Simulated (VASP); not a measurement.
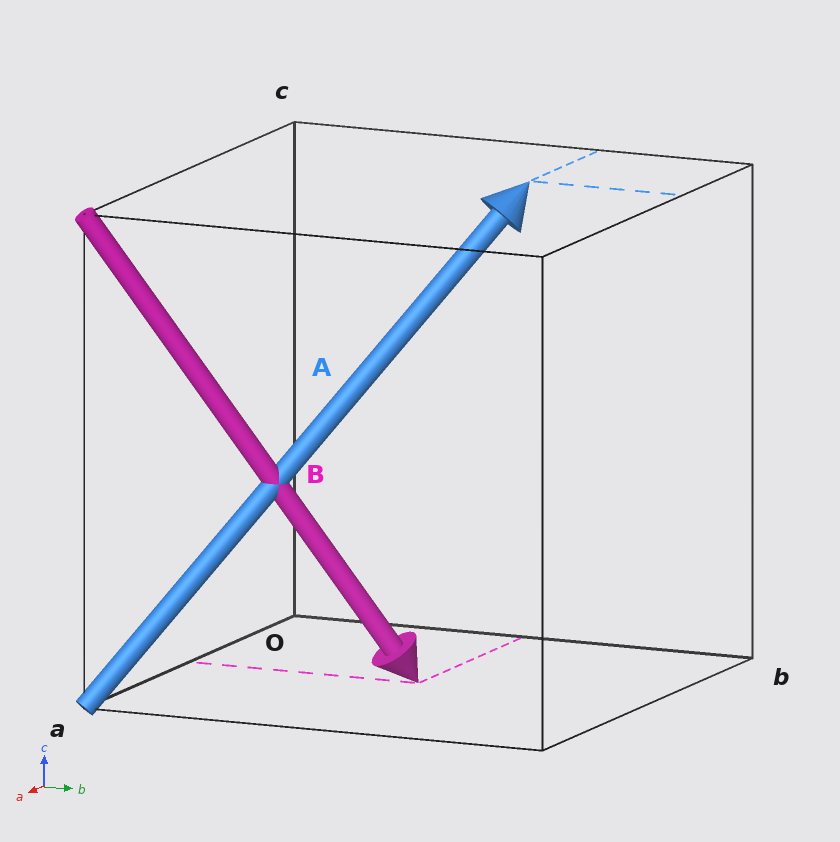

Crystal: MgO2, a cell listed in the Materials Project, as set up for an electronic-structure calculation. Each arrow starts at a corner of the unit cell and ends on its surface; where a tip isn't a corner, dashed lines run from it parallel to the axes. Symmetry computed with spglib at a tolerance of 0.002 Å; standard conventional cell.

a = 4.829 Å, b = 4.829 Å, c = 4.829 Å, α = 90.00°, β = 90.00°, γ = 90.00°.

Q: Give [uvw] of each arrow.

A: Arrow A runs from (1, 0, 0) to (1/3, 2/3, 1), so [−2 2 3]; Arrow B runs from (1, 0, 1) to (1/2, 1/2, 0), so [−1 1 −2].

Q: How long is the vector ua + vb + wc in each case, and what angles do the directions make?

A: A 19.909 Å; B 11.828 Å. A–B: 101.4°.

Q: In Pa-3 (No. 205), how many directions are equivalent to A (Laue class m-3, both senses counted)?

A: 24.

The PBEsol single point behind this (12 atoms in its input) took 31 s on 4 MPI ranks of Intel Xeon Platinum 8375C (Ice Lake). Launch command: `mpirun -np 4 vasp_std > vasp.out`. The host was shared with other jobs.
